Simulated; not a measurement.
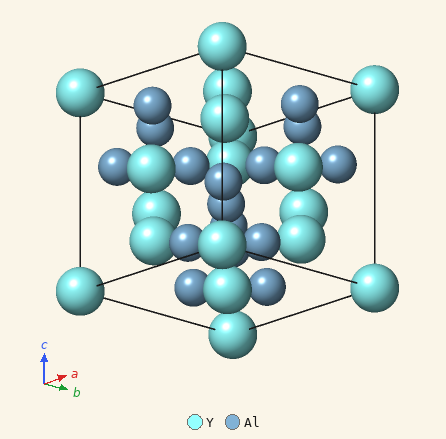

Shown here is a spheres-only view of the crystal, taken from a general direction. The wireframe shows the conventional unit cell. Cell: a = 7.849 Å, b = 7.849 Å, c = 7.849 Å, α = 90.00°, β = 90.00°, γ = 90.00°.

What can be read from this drawing?

The formula is YAl2. The symmetry is that of Fd-3m (No. 227), on a face-centred cubic lattice. This arrangement goes by the name cubic Laves phase (C15, MgCu₂ type). It has 24 atoms to the cell (8 Y, 16 Al). Y is coordinated by twelve Al and four Y (about 3.3 Å to Al, 3.4 Å to Y). The coordination shell of Al holds six Y and six Al (about 3.3 Å to Y, 2.8 Å to Al).

The cell started as a structure listed in the Materials Project. Earlier steps of the study may have refined or changed the cell and positions. It was run through an electronic-structure code as a DFT input.

The run behind this (6 atoms in its input) took 13 s of wall time on 2 threads (processor not recorded). Launch command: `dft run input.yaml --threads 2 --pin off --max-ram 6144MiB --backend cpu --events-out ev --progress --plain --runs-dir out`. The program was a development build.
